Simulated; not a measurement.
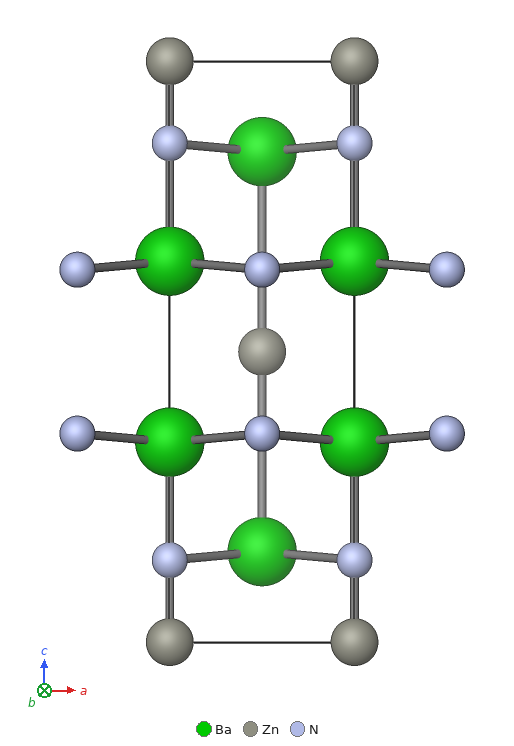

The crystal in a ball-and-stick representation, seen along the b axis. Atoms at the boundary of the conventional unit cell (the box) are drawn once for each face, edge or corner they touch. Some atoms of the next cells are drawn as well.

Cell parameters: a = 4.15 Å, b = 4.15 Å, c = 13.05 Å, α = 90.00°, β = 90.00°, γ = 90.00°.

The composition is Ba2ZnN2.

Q: What lattice type does the structure have?

A: Body-centred tetragonal.

Q: What are the neighbours of Zn?

A: Two N in a linear arrangement at about 1.8 Å.

Q: What are the neighbours of N?

A: Five Ba and one Zn in a distorted octahedral arrangement (about 2.7 to 2.9 Å to Ba, 1.8 Å to Zn).

Origin of the cell: a structure as deposited in the Crystallography Open Database. Earlier steps of the study may have refined or changed the cell and positions. The program was used for an electronic-structure calculation on it.

Time and hardware: a run of the PBE single point behind this (5 atoms in its input) needed 1.2 s of wall time on 4 threads of Intel Xeon Platinum 8488C (Sapphire Rapids), with a peak memory of 0.53 GiB. The host was shared with other jobs. The program was a development build.
